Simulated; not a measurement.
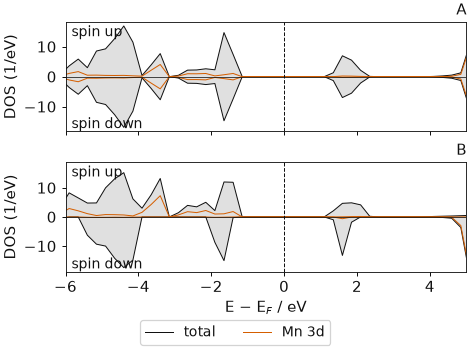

Spin-resolved densities of states of MnPtF6, space group R-3 (No. 148), 16 atoms in the cell, a database entry, rescaled, in two magnetic states on the same cell (spin down negative; each from its own Fermi level). Method: DFT with PBE, PAW plane waves, U = 5.55 eV, J = 0.73 eV on Mn d, spin-polarised, 3×4×4 k mesh.

Q: Which panel is which state: antiferromagnetic and ferromagnetic?

A: A is antiferromagnetic (net moment 0.0 μB, local moments 9.9 μB in all, gap 2.52 eV); B is ferromagnetic (net moment 10.0 μB, local moments 10.0 μB in all, gap 2.53 eV). Unequal spin channels mark a net moment; equal ones mean that moments cancel or are absent.

Q: Which of these states is lowest in energy?

A: The two lowest lie within 1 meV an atom, the antiferromagnetic one lower, which is too close to call at this level.

The atoms aren't at rest in this cell (largest force 1.4 eV/Å), so the relaxed material can differ. Spin-orbit coupling is left out, which matters for Pt.

Of two timed runs behind this (inputs of 16 atoms), the shorter took 2.6 min of wall time and the longer 2.7 min, on 2 threads (processor not recorded). The program was a development build.
